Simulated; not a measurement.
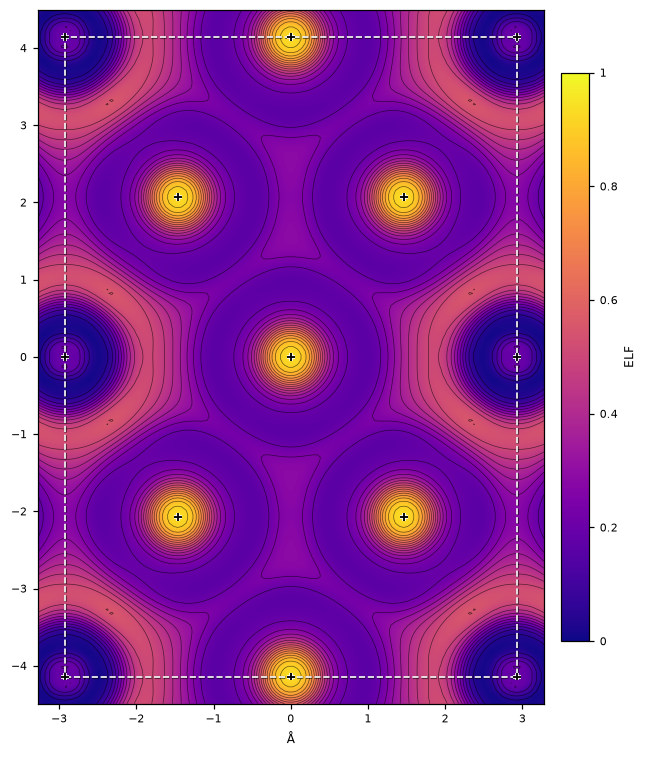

The ELF on a plane through atoms (crosses mark nuclei in the plane).

Theory: DFT PBE, scalar-relativistic, plane waves, PAW.

Candidates:
A. Ti₃AlC, a = 4.18 Å, b = 4.18 Å, c = 4.18 Å, α = 90.00°, β = 90.00°, γ = 90.00°. Space group Pm-3m; a structure from a database of computed crystals, not necessarily the ambient phase; computed without spin polarisation.
B. AlCu₃, a = 5.85 Å, b = 5.85 Å, c = 5.85 Å, α = 90.00°, β = 90.00°, γ = 90.00°. Space group Fm-3m; a structure from a database of computed crystals, not necessarily the ambient phase; computed without spin polarisation.
C. Co₂Ge, a = 4.00 Å, b = 4.00 Å, c = 5.01 Å, α = 90.00°, β = 90.00°, γ = 120.00°. Space group P6₃/mmc; a structure from a database of computed crystals, not necessarily the ambient phase; computed without spin polarisation.

**Which system is this?**

Candidate B: AlCu₃ on the (011) plane of the conventional cell, which holds Al and Cu. Al–Cu (2.54 Å): the ELF is about 0.40 at the midpoint. Cu–Cu (2.54 Å): the ELF is about 0.25 at the midpoint; no shared electron pair shows on this line.

Wall times: PBE cell relaxation (2 runs, 4 to 5 atoms), 11 to 19 s each on 1 to 2 threads; PBE single point (6 atoms), 2.7 min on one thread. They ran on Intel Xeon 6975P-C (Granite Rapids) or Intel Xeon Platinum 8259CL (Skylake/Cascade Lake). This isn't a like-for-like benchmark. The hosts were shared, and the program was a development build.
